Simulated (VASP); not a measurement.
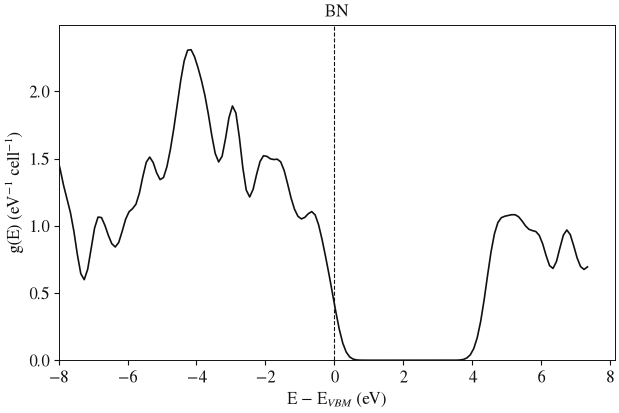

Describe the figure.

Density of states of layered hexagonal BN, space group P6_3/mmc, 4 atoms in the cell (a = 2.507 Å, c = 6.574 Å (hexagonal axes)). Method: PBE, VASP PAW PBE potentials, release 64 (B, N), no spin polarisation, no spin-orbit coupling, 12×12×4 k mesh, 520 eV cutoff, Gaussian smearing of 0.03 eV (VASP 6.6.1). Energies are counted from the top of the valence band. The DOS curve is built from the levels of the k mesh with Gaussians 0.55 eV wide, which also blur the band edges; ripples of that width can come from the mesh.

There is a gap; over the k points computed it is 4.21 eV (indirect; the smallest direct gap on the k mesh is 4.63 eV). Within the window shown, the tallest peak of the filled states lies 4.2 eV under the valence-band top, at about 2.3 states per eV and cell.

LDA, GGA and most meta-GGA functionals understate gaps.

Run time: the PBE band structure behind this (4 atoms in its input) took 31 s on 2 MPI ranks of AMD EPYC 9R45 (Zen 5). Launch command: `mpirun -np 2 vasp_std > vasp.out`. The host was shared with other jobs, which can slow a run.
